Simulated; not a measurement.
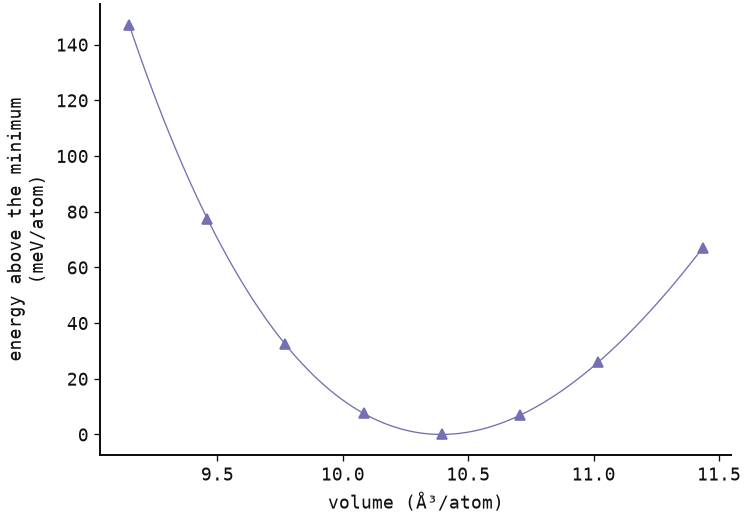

The plot gives the computed energy above the minimum against volume.

Computed with an electronic-structure code: third-order Birch-Murnaghan fit to density functional energies at scaled volumes of the given relaxed cell, shape and atoms relaxed at each volume (as far as symmetry leaves them free); energies count from the fitted minimum; plane waves with PAW datasets, Γ-centred k mesh. Level: PBEsol, collinear spin. The state reached is ferromagnetic.

Q: For which of these solids was it computed?
A. MnGa₄, Im-3m (No. 229)
B. Co, P6_3/mmc (No. 194)
C. MnS, Fm-3m (No. 225)

A: B, Co: energy above the minimum from 0.0 meV/atom to 147.2 meV/atom, V0 10.39 Å³/atom, B0 247 GPa. The others give: MnS, energy above the minimum from 0.7 meV/atom to 53.4 meV/atom, V0 15.09 Å³/atom, B0 58.5 GPa; MnGa₄, energy above the minimum from 0.0 meV/atom to 100.2 meV/atom, V0 16.73 Å³/atom, B0 105 GPa.

For MnS, limits of the calculation: another magnetic order may lie lower.

Cost: 24 of the runs behind this (inputs of 2 to 5 atoms) took 5.4 s to 5.3 min of wall time each (median 45 s), on 1 to 2 threads of various AMD EPYC, Arm Neoverse and Intel Xeon processors. The hosts were shared, so the times are rough. The program was a development build.
